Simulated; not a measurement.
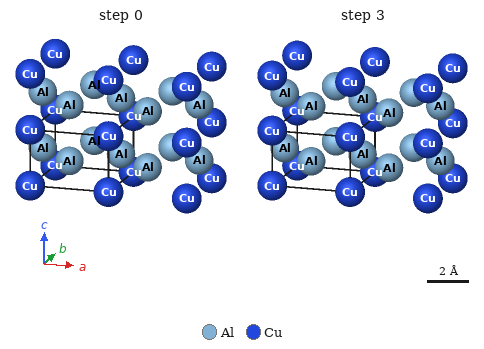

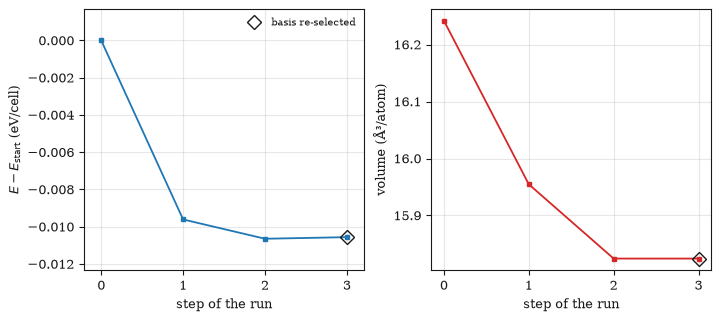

First and last geometry of a relaxation of a crystal of Al$_{2}$Cu (set up in P4/mmm), with the history of the run. The picture is a spheres-only view of the cell of the calculation, repeated 2 × 1 × 2 with one cell outlined, seen slightly off an axis.

Case: relaxed ecut: 520 eV.

All numbers below come from DFT PBEsol, scalar-relativistic, plane waves, PAW. Settings: plane-wave cutoff 520 eV; k-point mesh 10 × 10 × 14; occupations gaussian; smearing width 0.1 eV; no spin polarisation; cell and atoms relaxed; force threshold 0.01 eV/Å; at most 60 steps.

Read the history and describe the run.

It converged. No atom moves by more than 0.005 Å relative to the cell. The volume changes by −2.6 %, with a = b 4.105 → 4.084 Å (−0.5 %), c 2.891 → 2.846 Å (−1.6 %). Near-neighbour distances that change, for instance: Al–Al 2.891 → 2.846 Å, Cu–Cu 2.891 → 2.846 Å, Al–Cu 2.511 → 2.489 Å, Al–Al 2.903 → 2.888 Å. The space group stays P4/mmm (No. 123). The energy falls by 10.6 meV per cell of the calculation in 2 accepted moves (3 points after the start). All forces vanish by symmetry, so only the cell relaxes. Pressure: −2.41 GPa at the start and 0.05 GPa at the end. The SCF was repeated once at an unchanged geometry on a basis and grid sized afresh for the cell, which shifted the energy by 0.1 meV per cell of the calculation at most.

```csv
step,"E − E(0), meV/atom","pressure, GPa","volume, Å³/atom",note
0,0.00,-2.41,16.242,
1,-3.20,-0.76,15.955,
2,-3.55,0.05,15.824,
3,-3.52,0.05,15.824,"same geometry, new basis"
```

Run time: the PBEsol cell relaxation behind this (3 atoms in its input) needed 88 s (wall time) on one thread of Intel Xeon at 2.5 GHz (Skylake/Cascade Lake), with a peak memory of 0.49 GiB. Launch command: `dft run input.yaml --threads 1 --pin off --max-ram 2560MiB --backend cpu --events-out ev --progress --plain --runs-dir out`. The host was shared, so the time is rough. The program was a development build.
